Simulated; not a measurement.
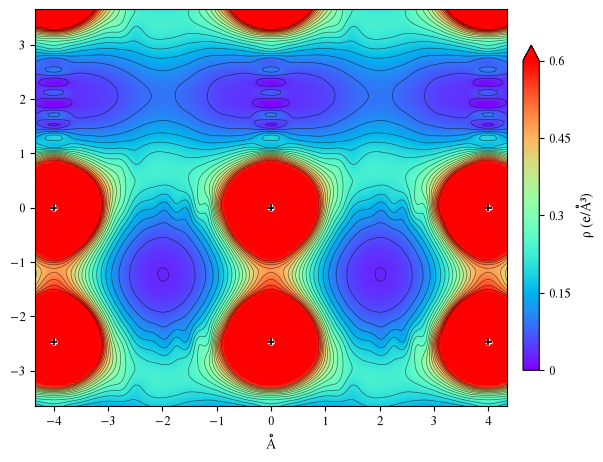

The valence electron density on a plane through atoms (crosses mark nuclei in the plane).

Method: Kohn-Sham DFT of a periodic cell, LDA, built-in PAW.

Candidates:
A. Si₂Mo, a = 4.59 Å, b = 4.59 Å, c = 6.58 Å, α = 90.00°, β = 90.00°, γ = 120.00°. Space group P6₂22; a structure from a database of computed crystals, not necessarily the ambient phase; computed pressure about −5 GPa in this cell.
B. TiAs, a = 3.70 Å, b = 3.70 Å, c = 6.06 Å, α = 90.00°, β = 90.00°, γ = 120.00°. Space group P6₃/mmc; a structure from a database of computed crystals, not necessarily the ambient phase; computed pressure about −9 GPa in this cell.
C. Ge, a = 4.00 Å, b = 4.00 Å, c = 6.60 Å, α = 90.00°, β = 90.00°, γ = 120.00°. Space group P6₃/mmc; a structure from a database of computed crystals, not necessarily the ambient phase.

Q: Which system is this?

A: Candidate C: Ge on the (100) plane of the conventional cell, which holds Ge. Ge–Ge (2.47 Å): the density is about 0.49 e/Å³ at the midpoint.

Timing: 3 timed runs behind this (inputs of 4 to 9 atoms) took 3.4 to 48 s of wall time each, on 2 to 4 threads of Intel Xeon at 2.5 GHz (Skylake/Cascade Lake) or Intel Xeon at 2.7 GHz. The hosts were shared, so the times are rough. The program was a development build.
